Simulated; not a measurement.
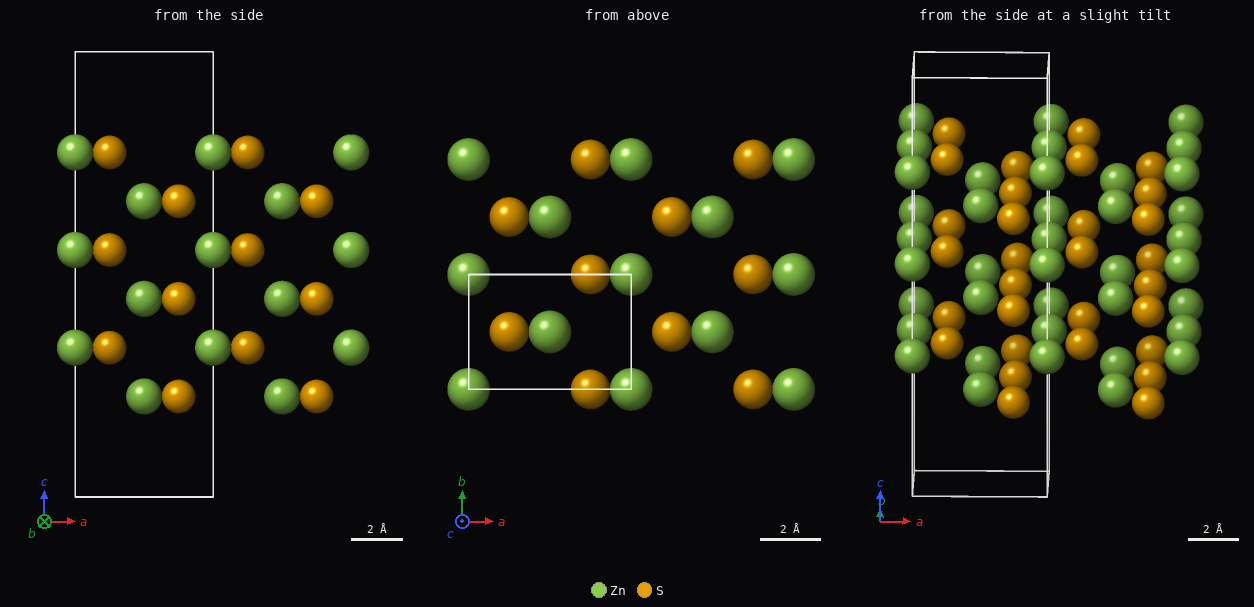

A spheres-only picture of a periodic slab, seen from the side, from above and from the side at a slight tilt. The surface normal points up in side views; the box is the simulation cell. 2×2 cells are drawn in the plane, with atoms at the edges repeated.

The cell holds 6 Zn, 6 S.

**Give the termination of both faces.**

The top face ends in S and Zn, the bottom face in S and Zn. The two faces are alike.

**What is the slab's thickness, atom centre to atom centre?**

About 10 Å from the lowest to the highest atom, with about 8 Å of vacuum to the next image.

**Name the atomic layers in order from the top face down.**

Six planes: ZnS / ZnS / ZnS / ZnS / ZnS / ZnS.

Starting structure: a structure as deposited in the Crystallography Open Database. The crystal was then opened or pressed together across a cut. It went into a calculation with the program.

At this level of theory the run's own cell isn't at rest (forces up to 1.6 eV/Å), so its distances can differ from those at equilibrium, the more so the softer the solid.

The PBE single point behind this (12 atoms in its input) took 26 s (wall time) on 2 threads of Arm Neoverse V2, with a peak memory of 0.8 GiB. Command: `dft run input.yaml --threads 2 --pin off --max-ram 5120MiB --backend cpu --events-out ev --progress --plain --runs-dir out`. The host was shared with other jobs. The program was a development build.
